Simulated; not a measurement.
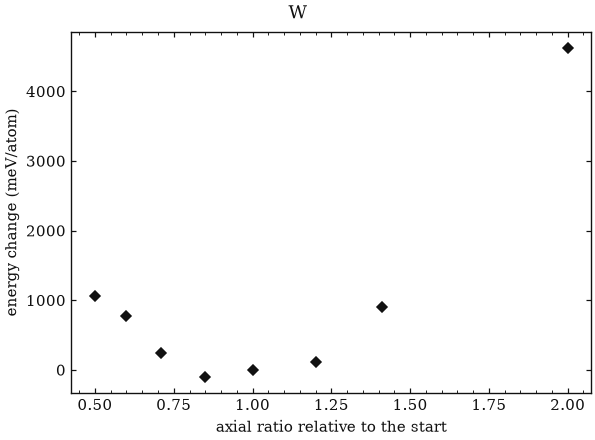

Plotted: energy change against relative axial ratio for W, space group Fm-3m (No. 225).

Starting cell:
```xyz
1
Lattice="0.0000 2.0300 2.0300 2.0300 0.0000 2.0300 2.0300 2.0300 0.0000" Properties=species:S:1:pos:R:3 pbc="T T T"
W     0.0000    0.0000    0.0000
```

Method: deformation of a crystal at fixed volume, lengths along the axis scaled against those across it, fractional coordinates fixed, by plane-wave density functional theory with PAW datasets, free energies less that of the undisturbed cell, pressure positive in compression; scalar-relativistic. Level: r2SCAN, no spin polarisation.

- wave cutoff: 500 eV
- k mesh: 22×22×22
- occupations: Gaussian
- smearing width: 0.15 eV
- k shift: (0, 0, 0) (mesh steps)
- start: as given
- path: trigonal
- axis direction: (0.5774, 0.5774, 0.5774) (Cartesian unit vector)

From this curve and the settings, what does the calculation give for the pressure at the same points?

The pressure goes from 20 GPa at relative axial ratio 0.50 to 126 GPa at 2.00, not monotonically, with a low of −9 GPa at 1.00, and changes sign near 0.76 and 1.21.

| axial ratio relative to the start | pressure (GPa) |
| --- | --- |
| 0.50 | 20 |
| 0.60 | 14 |
| 0.71 | 3 |
| 0.85 | −6 |
| 1.00 | −9 |
| 1.20 | −1 |
| 1.41 | 22 |
| 2.00 | 126 |

Keep in mind: reference crystal is not relaxed.

Timing: 8 of the runs behind this (r2SCAN single point) needed 9.8 to 52 s of wall time each (median 47 s), on one thread of AMD EPYC (Zen 3) or Intel Xeon at 2.5 GHz (Skylake/Cascade Lake). Launch command: `dft run input.yaml --threads 1 --pin off --max-ram 2560MiB --backend cpu --events-out ev --progress --plain --runs-dir out`. The hosts were shared, so the times are rough. The program was a development build.
